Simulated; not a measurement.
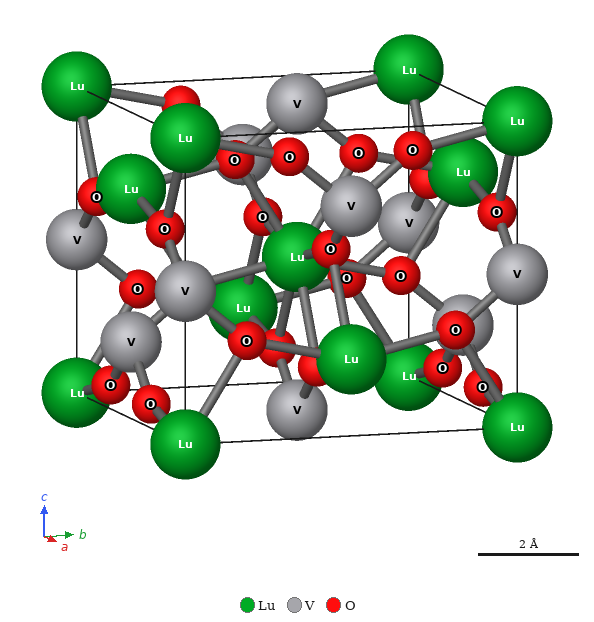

**Figure 1.** The structure (ball-and-stick view of the cell 2 times as large as that of the calculation, set on its symmetry axes, seen slightly off an axis).

## Field-gradient calculation, with input and output: LuVO$_{4}$

LuVO$_{4}$ (12 atoms in the cell), computed with DFT, PBE, plane waves, PAW, no spin polarisation.

The structure derives from an entry of the Crystallography Open Database. Some settings of this run were made unusual or wrong on purpose.

### Input file
```yaml
crystal:
  lattice:
    - [-3.5121, 3.5121, 3.11775]
    - [3.5121, -3.5121, 3.11775]
    - [3.5121, 3.5121, -3.11775]
  atoms:
    - { symbol: Lu, position: [0.75, 0.25, 0.5] }
    - { symbol: Lu, position: [0.0, 0.0, 0.0] }
    - { symbol: V, position: [0.5, 0.5, 0.0] }
    - { symbol: V, position: [0.25, 0.75, 0.5] }
    - { symbol: O, position: [0.5142, 0.3282, 0.186] }
    - { symbol: O, position: [0.0782, 0.3922, 0.314] }
    - { symbol: O, position: [0.1422, 0.3282, 0.814] }
    - { symbol: O, position: [0.0782, 0.7642, 0.686] }
    - { symbol: O, position: [0.2358, 0.9218, 0.314] }
    - { symbol: O, position: [0.6718, 0.4858, 0.814] }
    - { symbol: O, position: [0.6078, 0.9218, 0.686] }
    - { symbol: O, position: [0.6718, 0.8578, 0.186] }
kpoints:
  mp_grid: { grid: [5, 4, 6] }
scf:
  occupations: { method: fermi_dirac, width: 0.02 }
  max_iter: 50
hamiltonian:
  xc: pbe
  pseudopotentials: { kind: paw }
output:
  forces: true
  stress: true
  populations: true
  efg:
    quadrupole_moments_barn: { Lu: 3.49, V: -0.052, O: -0.02558 }
    contact_densities: true
```

Run on 1 thread of Arm Neoverse V1, 24 GiB of memory available, shared host.

Command:
```bash
dft run input.yaml --threads 1 --pin off --max-ram 2560MiB --backend cpu --events-out ev --progress --plain --runs-dir out
```

### What the program printed
```
Warning: crystal.symmetry: narrowed to the stabiliser of the k-point mesh — unitary ops 16 → 2; excluded 14 operations that carry a point of the 5×4×6 mesh (shift [0, 0, 0]) off the mesh (the run samples exactly the mesh kpoints.mp_grid names, as under crystal.symmetry.detect: false, and its converged state has the mesh's symmetry, not the crystal's; ε∞, the Born charges and the force constants of a linear response (`dielectric:` by the response, `phonons.method: dfpt`) are averaged over those of the crystal's operations that the state keeps within a tolerance, where `mesh_tensors`, `unaveraged_element` or `gamma_mean_max_change_ev_ang2` stands beside them; a row that `dielectric.field_direction` solves alone is averaged likewise, with nothing beside; a Γ-centred mesh of equal divisions is mapped onto itself by every operation and keeps the whole group, as does a half-shifted one under kpoints.further_shifts: images)
Lu: projections on atomic orbitals take those of the free atom [Kr 4d10] 4f14 5s2 5p6 5d1 6s2, of charge +0.00 (hamiltonian.pseudopotentials.projection_atoms); the dataset's partial waves leave at most 5.1e-5 of an orbital's norm unspanned inside its sphere
Lu: output.efg is read without spin–orbit coupling, which moves field gradients at and beside such atoms by some per cent and up to a factor of two; PAW files take it under magnetization.noncollinear and magnetization.spin_orbit
Engine: dft, aarch64-unknown-linux-gnu
Pseudopotentials: kind: paw
Pseudopotential: Lu, paw, valence charge 25, recommended cutoff 420 eV (normal), Lu.paw
Pseudopotential: V, paw, valence charge 13, recommended cutoff 420 eV (normal), V.paw
Pseudopotential: O, paw, valence charge 6, recommended cutoff 420 eV (normal), O.paw
Functional definition: PBE
  parameter kappa = 0.804
  parameter beta = 0.06672455060314922
  exchange = pbe_x(kappa = kappa, mu = beta*pi^2/3)
  correlation = pbe_c(beta = beta)
Crystal: 12 atoms, lattice volume = 153.828 Å³
Basis set: ecut = 420 eV, 3031 PW (Γ), exchange–correlation on 80×80×80 points (8 copies of the dense FFT grid, shifted against one another)
Bands: 75, of which v1, the nominal top of the filled ones, is band 62 counted from 1 (61 counted from 0)
Symmetry: 2 space group operations
k-points: 62 of 120
Non-local potential: Lu, projectors of the file, l = 0: 3, l = 1: 2, l = 2: 2, l = 3: 3
Non-local potential: V, projectors of the file, l = 0: 3, l = 1: 2, l = 2: 3, l = 3: 1
Non-local potential: O, projectors of the file, l = 0: 2, l = 1: 2, l = 2: 1
PAW form: soft (Blöchl's): semilocal exchange-correlation on the pseudo side does not see the compensation charge
PAW one-centre angular grid: Lu, 590 points (default); XC on 64 Gauss nodes
PAW one-centre angular grid: V, 590 points (default); XC on 64 Gauss nodes
PAW one-centre angular grid: O, 110 points (default); XC on 64 Gauss nodes
Initial density: superposition of atomic densities (neutral atoms: chi_scale 0, normalization atom), corrected by the library's trained network
Initial wavefunctions: pseudopotential atomic-orbital guess
Functional: x = pbe(κ = 0.804, μ = 0.2195149727645171), c = pbe(β = 0.06672455060314922)
SCF iter   1: F=—  HF=-39845.116189 eV  |F-HF|=—  |Δ(HF+E_count)|=         —  Δρ=2.89e-3  dr2=5.53e-3  ethr=1.77e-3  ⟨swp⟩=6.2  Hψ=20319  notcnv=0  defer=16
preconditioner: auto → Resta (q_TF=auto, 2.632 Å⁻¹)  ε∞=7.2  [insulator: Δε(μ)=3.092 eV  Ē_g=12.255 eV  σ=0.020 eV  W_gap=1.00  n_scr=46 (ndim 8)  ℏωp=30.5 eV  f_vac=0.116  D(μ)=0.00/eV (n_scr^D=0)  ε∞_Penn≈7.2]
SCF iter   2: F=—  HF=-39845.110717 eV  |F-HF|=—  |Δ(HF+E_count)|=   5.47e-3  Δρ=2.02e-3  dr2=4.22e-3  ethr=4.46e-6  ⟨swp⟩=3.0  Hψ=13432  notcnv=0  defer=547
SCF iter   3: F=—  HF=-39845.110427 eV  |F-HF|=—  |Δ(HF+E_count)|=   2.89e-4  Δρ=1.14e-3  dr2=4.26e-4  ethr=3.40e-6  ⟨swp⟩=2.0  Hψ=6899  notcnv=0  defer=547
SCF iter   4: F=—  HF=-39845.110681 eV  |F-HF|=—  |Δ(HF+E_count)|=   2.53e-4  Δρ=2.21e-4  dr2=3.05e-5  ethr=3.43e-7  ⟨swp⟩=2.0  Hψ=7764  notcnv=0  defer=547
SCF iter   5: F=—  HF=-39845.110634 eV  |F-HF|=—  |Δ(HF+E_count)|=   4.69e-5  Δρ=8.18e-5  dr2=7.92e-6  ethr=2.46e-8  ⟨swp⟩=3.0  Hψ=10759  notcnv=0  defer=547
SCF iter   6: F=—  HF=-39845.110633 eV  |F-HF|=—  |Δ(HF+E_count)|=   6.08e-7  Δρ=5.89e-5  dr2=4.08e-6  ethr=6.39e-9  ⟨swp⟩=2.5  Hψ=8098  notcnv=0  defer=547
SCF iter   7: F=—  HF=-39845.110637 eV  |F-HF|=—  |Δ(HF+E_count)|=   3.87e-6  Δρ=1.46e-5  dr2=5.81e-7  ethr=3.29e-9  ⟨swp⟩=2.0  Hψ=7817  notcnv=0  defer=547
SCF iter   8: F=-39845.110638 eV  HF=-39845.110638 eV  |F-HF|=4.02e-9  |Δ(HF+E_count)|=   5.03e-7  Δρ=6.98e-6  dr2=3.72e-8  ethr=8.06e-11  ⟨swp⟩=12.0  Hψ=31424  notcnv=0
SCF 1 converged in 8 iterations: F = -39845.110638 eV  dr2 = 3.72e-8
  greatest PAW one-centre occupation: 1.000 electrons in one spin orbital (limit 2), on the V atom at site 3 (counted from 0), in its partial waves of l = 0
SCF converged after 8 iterations
Free energy (F): -39845.110638 eV
Harris-Foulkes:  -39845.110638 eV  (|F-HF|=4.02e-9)
Internal energy: -39845.110638 eV  (E = F + TS)
E sigma→0 (E₀):  -39845.110638 eV
Fermi energy:    9.430252 eV
--- Per-component energies (eV) ---
  E_band       = -641.887396
  E_kinetic    = 2915.318158
  E_local      = -20101.817426  (includes V_loc(G=0)·N_el)
  E_nonlocal   = 1434.925467
  E_hartree    = 8337.943938
  E_xc         = -1289.811788
  E_vxc        = -1603.161943  (∫ρ·V_xc dr)
  E_paw        = -18231.819599  (= ΣΔE_a)
  E_vpaw       = 36.941199  (= ΣTr[D̂ρ^β])
  E_aug_tail   = 0.020451  (compensation charges beyond the density's cutoff)
  E_ewald      = -12909.869839
  E_smearing   = -0.000000  (= −TS)
  E_closure    = 0.000000  (closes the sum)
  Σ components = -39845.110638   (vs F -39845.110638, Δ=0.00e0)
--- Forces (eV/Å), atoms counted from 1 ---
  atom   1  Lu     0.00000719    -0.00002393    -0.00001629
  atom   2  Lu    -0.00000719     0.00002393     0.00001629
  atom   3  V      0.00003732    -0.00001317     0.00001840
  atom   4  V     -0.00003732     0.00001317    -0.00001840
  atom   5  O      0.00001384     0.85278491    -0.73702210
  atom   6  O     -0.85276135    -0.00000881    -0.73697369
  atom   7  O      0.00001402    -0.85279633    -0.73699977
  atom   8  O      0.85282548    -0.00001181    -0.73699301
  atom   9  O     -0.00001384    -0.85278491     0.73702210
  atom  10  O     -0.85282548     0.00001181     0.73699301
  atom  11  O     -0.00001402     0.85279633     0.73699977
  atom  12  O      0.85276135     0.00000881     0.73697369
  max |Σ_I F_I| component: 1.11e-16 eV/Å
--- Stress (GPa, compression-positive) ---
        5.849919      -0.000104       0.000475
       -0.000104       5.849521      -0.000449
        0.000475      -0.000448       6.245606
  P = ⅓ Tr σ = 5.9817 GPa (59.817 kbar)
--- PAW observables at the nuclei: V_zz in 10²¹ V/m², potentials from the cell's mean, atoms counted from 1 ---
  atom   1  Lu V_zz =   +12.881420   η = 0.0004   by run symmetry: allowed   C_q = +1087.0350 MHz
            electrostatic potential = -13865.769428 V   contact ρ = 6964793.883001 e/Å³
  atom   2  Lu V_zz =   +12.881420   η = 0.0004   by run symmetry: allowed   C_q = +1087.0350 MHz
            electrostatic potential = -13865.769428 V   contact ρ = 6964793.883001 e/Å³
  atom   3  V  V_zz =    -3.197348   η = 0.0001   by run symmetry: allowed   C_q = +4.0202 MHz
            electrostatic potential = -2690.159190 V   contact ρ = 66023.047642 e/Å³
  atom   4  V  V_zz =    -3.197348   η = 0.0001   by run symmetry: allowed   C_q = +4.0202 MHz
            electrostatic potential = -2690.159190 V   contact ρ = 66023.047642 e/Å³
  atom   5  O  V_zz =    -1.989724   η = 0.7030   by run symmetry: allowed   C_q = +1.2307 MHz
            electrostatic potential = -624.470670 V   contact ρ = 2158.035158 e/Å³
  atom   6  O  V_zz =    -1.988853   η = 0.7035   by run symmetry: allowed   C_q = +1.2301 MHz
            electrostatic potential = -624.470440 V   contact ρ = 2158.035141 e/Å³
  atom   7  O  V_zz =    -1.989697   η = 0.7034   by run symmetry: allowed   C_q = +1.2307 MHz
            electrostatic potential = -624.470559 V   contact ρ = 2158.035149 e/Å³
  atom   8  O  V_zz =    -1.988860   η = 0.7036   by run symmetry: allowed   C_q = +1.2302 MHz
            electrostatic potential = -624.470400 V   contact ρ = 2158.035132 e/Å³
  atom   9  O  V_zz =    -1.989724   η = 0.7030   by run symmetry: allowed   C_q = +1.2307 MHz
            electrostatic potential = -624.470670 V   contact ρ = 2158.035158 e/Å³
  atom  10  O  V_zz =    -1.988860   η = 0.7036   by run symmetry: allowed   C_q = +1.2302 MHz
            electrostatic potential = -624.470400 V   contact ρ = 2158.035132 e/Å³
  atom  11  O  V_zz =    -1.989697   η = 0.7034   by run symmetry: allowed   C_q = +1.2307 MHz
            electrostatic potential = -624.470559 V   contact ρ = 2158.035149 e/Å³
  atom  12  O  V_zz =    -1.988853   η = 0.7035   by run symmetry: allowed   C_q = +1.2301 MHz
            electrostatic potential = -624.470440 V   contact ρ = 2158.035141 e/Å³
--- Band table (eV; the first three rows and the last of 62) ---
  k-point 0: bands = ["-55.5768", "-55.5760", "-45.3489", "-45.3432", "-29.7109", "-29.7107", "-29.5105", "-29.5105", "-29.5044", "-29.5044", "-16.2431", "-16.2431", "-16.1854", "-16.1546", "-16.0703", "-16.0703", "-9.1321", "-8.3055", "-8.0140", "-7.9952", "-7.9952", "-7.9055", "-7.8932", "-7.8932", "3.2771", "4.0150", "4.1461", "4.1782", "4.3533", "4.3533", "4.6900", "4.9538", "4.9538", "5.0043", "5.0043", "5.1730", "5.3122", "5.7894", "5.7912", "5.9121", "5.9121", "5.9268", "5.9269", "5.9557", "5.9942", "6.0037", "6.0107", "6.1233", "6.1233", "6.1360", "6.1617", "6.1617", "6.2834", "6.5801", "6.5801", "6.6365", "7.4839", "7.5667", "7.5667", "7.5852", "7.5852", "7.8838", "10.9568", "11.5523", "11.9475", "11.9665", "12.3443", "13.4860", "13.5473", "13.5473", "14.0668", "14.0668", "14.1389", "15.6862", "15.6862"]
  k-point 1: bands = ["-55.5767", "-55.5761", "-45.3485", "-45.3435", "-29.7109", "-29.7107", "-29.5101", "-29.5101", "-29.5048", "-29.5048", "-16.2503", "-16.2328", "-16.1715", "-16.1644", "-16.0834", "-16.0669", "-9.0559", "-8.3033", "-8.0782", "-8.0154", "-7.9833", "-7.9645", "-7.9158", "-7.8284", "3.3602", "4.0221", "4.1278", "4.1713", "4.3370", "4.4909", "4.5751", "4.8037", "4.8705", "5.0041", "5.0398", "5.3564", "5.3616", "5.8030", "5.8272", "5.8700", "5.8969", "5.9166", "5.9269", "5.9452", "5.9533", "5.9913", "6.0074", "6.0730", "6.0995", "6.1215", "6.2128", "6.2686", "6.3863", "6.6074", "6.6714", "6.6974", "7.3769", "7.4360", "7.4788", "7.5104", "7.6040", "7.8399", "11.0868", "11.5627", "11.8954", "11.9958", "12.3988", "13.3573", "13.3832", "13.5342", "13.7734", "13.9448", "14.4554", "15.7004", "15.7404"]
  k-point 2: bands = ["-55.5766", "-55.5762", "-45.3475", "-45.3446", "-29.7109", "-29.7108", "-29.5090", "-29.5089", "-29.5059", "-29.5059", "-16.2516", "-16.2052", "-16.2039", "-16.1256", "-16.1178", "-16.0702", "-8.8482", "-8.3458", "-8.1154", "-8.1052", "-8.0661", "-8.0592", "-7.8379", "-7.7889", "3.5897", "4.0341", "4.0752", "4.2317", "4.2812", "4.3063", "4.6227", "4.7103", "4.7933", "5.1079", "5.1266", "5.4588", "5.4971", "5.6476", "5.8221", "5.8288", "5.8475", "5.8677", "5.9451", "5.9594", "5.9793", "6.0013", "6.0239", "6.0818", "6.0905", "6.2075", "6.3041", "6.3116", "6.5318", "6.6012", "6.7977", "6.9110", "7.1492", "7.1964", "7.2943", "7.3955", "7.6110", "7.7178", "11.3936", "11.6205", "11.7509", "12.0375", "12.5785", "13.0997", "13.1952", "13.2619", "13.3638", "13.6544", "15.2013", "15.6726", "15.8338"]
  k-point 61: bands = ["-55.5766", "-55.5762", "-45.3474", "-45.3446", "-29.7107", "-29.7106", "-29.5099", "-29.5080", "-29.5068", "-29.5050", "-16.2534", "-16.2134", "-16.2048", "-16.1254", "-16.1140", "-16.0693", "-8.8134", "-8.3452", "-8.1323", "-8.1232", "-8.0538", "-8.0189", "-7.8574", "-7.8129", "3.6039", "3.9806", "4.0393", "4.1790", "4.2919", "4.4063", "4.6355", "4.8488", "4.8704", "5.0682", "5.2318", "5.4458", "5.4758", "5.6513", "5.7963", "5.8230", "5.8341", "5.8615", "5.9212", "5.9572", "5.9831", "5.9960", "6.0246", "6.0700", "6.0921", "6.1957", "6.2811", "6.3764", "6.4759", "6.5254", "6.7343", "6.8852", "7.0741", "7.1346", "7.3389", "7.4147", "7.5425", "7.7145", "11.4615", "11.6408", "11.7801", "12.0277", "12.6281", "13.0301", "13.1868", "13.2677", "13.4944", "13.6646", "15.3346", "15.6816", "15.8257"]
--- Löwdin populations: 12 sites ---
  site symbol       q [e]
     0     Lu     23.9103
     1     Lu     23.9103
     2      V     11.6437
     3      V     11.6437
     4      O      6.5728
     5      O      6.5728
     6      O      6.5728
     7      O      6.5728
     8      O      6.5728
     9      O      6.5728
    10      O      6.5728
    11      O      6.5728
  spilling = 0.002496 (of n_electrons = 124.000000)
```

### File populations.tsv
```
# site	symbol	l	j	q
# orbitals = lowdin
# n_electrons = 124.000000
# spilling = 0.002496
# projection_atom_Lu: [Kr 4d10] 4f14 5s2 5p6 5d1 6s2
0	Lu	0_5S	-	1.986706
0	Lu	0_6S	-	0.357482
0	Lu	1_5P	-	5.983047
0	Lu	2_5D	-	1.592191
0	Lu	3_4F	-	13.990865
1	Lu	0_5S	-	1.986706
1	Lu	0_6S	-	0.357482
1	Lu	1_5P	-	5.983047
1	Lu	2_5D	-	1.592191
1	Lu	3_4F	-	13.990865
2	V	0_3S	-	1.981505
2	V	0_4S	-	0.334708
2	V	1_3P	-	5.962432
2	V	2_3D	-	3.365011
3	V	0_3S	-	1.981505
3	V	0_4S	-	0.334708
3	V	1_3P	-	5.962432
3	V	2_3D	-	3.365011
4	O	0_2S	-	1.731752
4	O	1_2P	-	4.841079
5	O	0_2S	-	1.731752
5	O	1_2P	-	4.841073
6	O	0_2S	-	1.731752
6	O	1_2P	-	4.841076
7	O	0_2S	-	1.731752
7	O	1_2P	-	4.841072
8	O	0_2S	-	1.731752
8	O	1_2P	-	4.841079
9	O	0_2S	-	1.731752
9	O	1_2P	-	4.841072
10	O	0_2S	-	1.731752
10	O	1_2P	-	4.841076
11	O	0_2S	-	1.731752
11	O	1_2P	-	4.841073
```

### Outcome

```json
{"quantity": "outcome", "value": "converged"}
{"quantity": "space group (tolerance 0.01 Å)", "value": "I4₁/amd (141)"}
{"quantity": "electrons treated", "value": "124"}
{"quantity": "free energy", "value": "−39845.1106 eV"}
{"quantity": "Fermi energy", "value": "9.430 eV"}
{"quantity": "gap on the k-point mesh", "value": "3.07 eV"}
{"quantity": "pressure", "value": "5.98 GPa"}
{"quantity": "field gradient V_zz (10²¹ V/m²)", "value": "Lu 12.88, Lu 12.88, V −3.20, V −3.20, O −1.99, O −1.99, O −1.99, O −1.99 (the first 8 of 12 sites)"}
{"quantity": "largest force (length of the vector)", "value": "1.127 eV/Å"}
{"quantity": "wall time", "value": "76 s"}
{"quantity": "peak memory", "value": "0.81 GiB"}
```

### Notes

This input holds a deliberate fault: a mesh that breaks the symmetry (`kpoints.mp_grid.grid`). It hardly changed the energy here: the run converged to that of the sound run within 1 meV per atom. The program warns: the field gradients leave out spin–orbit coupling; the k-point mesh lowers the symmetry that the run can use.
